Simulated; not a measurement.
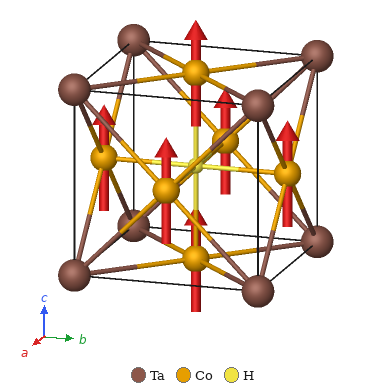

View slightly off an axis, drawn as a ball-and-stick model. The lines enclose the simulation cell; boundary atoms appear with their images. Arrows are the site magnetic moments above 0.25 μB (those induced on non-metal atoms are left out); longer means larger, and red and blue are up and down (without spin-orbit coupling the axis itself is arbitrary).

This is the state reached for TaCo3H. Calculation details: DFT PBE, scalar-relativistic, plane waves, PAW; a kinetic-energy cutoff of 420 eV, k-grid 8×8×8, Gaussian smearing of 0.1 eV, collinear spins.

> Characterise the magnetic order.

Parallel main moments (within this cell). Site moments: 3 Co +0.4 μB. The net spin moment of the whole cell is 0.9 μB.

The starting point was a structure based on an entry of the Crystallography Open Database. The picture shows the end point of a geometry optimisation with DFT PBE, scalar-relativistic, plane waves, PAW.

Cost: the PBE cell relaxation behind this (5 atoms in its input) took 8.8 s of wall time on 2 threads of Intel Xeon Platinum 8488C (Sapphire Rapids), with a peak memory of 0.51 GiB. The host was shared, and the program was a development build.
